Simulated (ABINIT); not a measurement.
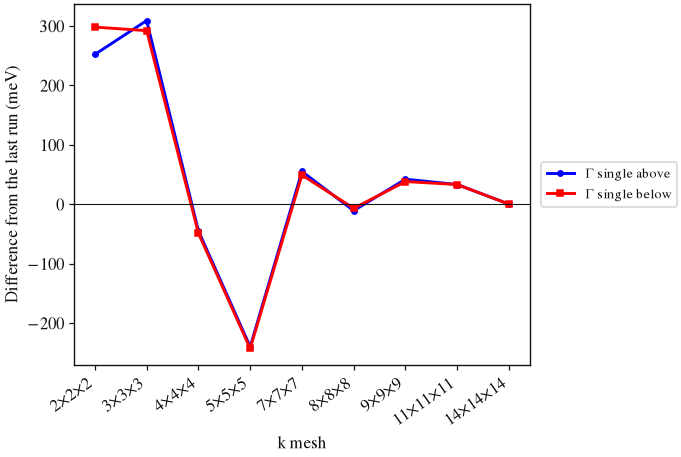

Levels of TaS$_{2}$, space group R3m, 3 atoms in the primitive cell (a = 3.338 Å, c = 18.985 Å (hexagonal axes)), a metal, as the k mesh is raised at fixed smearing. Each is counted from the Fermi level of its run and named by k point, degeneracy (spin aside) and its side in the last run. Method: PBE, JTH PAW PBE v2.0, no spin polarisation, no spin-orbit coupling, 544 eV cutoff (ABINIT 10.8.3 (patched build)).

Question: How do these levels converge with the mesh?

Answer: They move together: their mean lies up to 301 meV from that of the last run, and each level follows the mean within 23 meV. So it is mostly the Fermi level that moves: it is fixed by counting states on the mesh. The last step, from 11×11×11 to 14×14×14, still moves them by up to 33 meV.

```csv
k mesh,Γ single above (eV),Γ single below (eV)
2×2×2,0.995,−0.213
3×3×3,1.052,−0.219
4×4×4,0.698,−0.560
5×5×5,0.503,−0.754
7×7×7,0.798,−0.462
8×8×8,0.732,−0.518
9×9×9,0.785,−0.473
11×11×11,0.776,−0.478
14×14×14,0.743,−0.511
```

Spin-orbit coupling is left out, which matters for Ta. Most measured crystals of this composition in the Crystallography Open Database have another space group (No. 194).

Run times: 9 timed runs behind this (PBE single point; inputs of 3 atoms) took 17 s to 19 min of wall time each (median 2.9 min), on one thread of Arm Neoverse V1. Launch command: `abinit run.abi > log 2>&1`. The hosts were shared with other jobs, which can slow a run.
